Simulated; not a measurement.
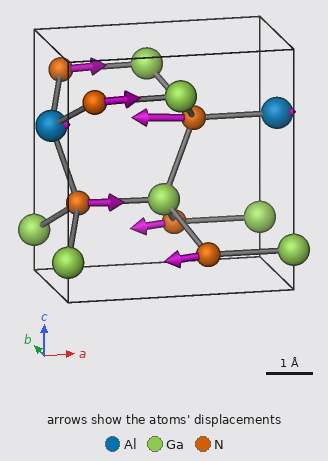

One vibrational mode of a crystal of AlGa$_{3}$N$_{4}$ at the zone centre. Displacements are drawn as purple arrows; their common scale and sign are arbitrary. A ball-and-stick model of the cell of the calculation, seen slightly off an axis.

The calculation used an electronic-structure code, DFT LDA, scalar-relativistic, plane waves, PAW.

Input
```yaml
crystal:
  lattice:
    - [5.097483847, 0.0, 0.0001287664]
    - [0.0, 3.1359407985, 0.0]
    - [-0.0035455337, 0.0, 5.4274776796]
  atoms:
    - { symbol: Al, position: [0.0006118723, 0.5, 0.6673714143] }
    - { symbol: Ga, position: [0.4990236128, 0.5, 0.3348525174] }
    - { symbol: Ga, position: [0.4989968847, 0.0, 0.831604238] }
    - { symbol: Ga, position: [0.9996697826, 0.0, 0.1661969677] }
    - { symbol: "N", position: [0.1198316507, 0.5, 0.3397769326] }
    - { symbol: "N", position: [0.1179218688, 0.0, 0.8267016757] }
    - { symbol: "N", position: [0.6205701432, 0.0, 0.1662389122] }
    - { symbol: "N", position: [0.6309741949, 0.5, 0.6672583421] }
basis:
  ecutwfc: 420
kpoints:
  mp_grid: { grid: [6, 8, 6] }
hamiltonian:
  xc: lda
scf:
  occupations: { method: fixed }
output:
  eigenvalues: true
phonons:
  method: dfpt
  dielectric: true
  rigid_motions: translations
  eigenvectors: true
```

Command:
```bash
dft run input.yaml --threads 4 --pin off --max-ram 12288MiB --backend cpu --events-out ev --progress --plain --runs-dir out
```

Frequencies are those without the non-analytic (LO–TO) term.

Q: Give the symmetry, activity and frequency of this mode.

A: This is the A′ mode at 707 cm⁻¹, optical level 19 of 20, counted from below (close levels taken together), infrared- and Raman-active by symmetry. The Ga atoms hardly move; it stretches short Al–N bonds (1.88 Å); the kinetic energy is shared as N 99 %, Al 1 %. Its infrared intensity is 0.72 (D/Å)²/amu.

Timing: the LDA phonon run behind this took 6.4 min on 4 threads of virtual AMD Turin (Zen 5), with a peak memory of 2.4 GiB. The host was shared with other jobs. The program was a development build.
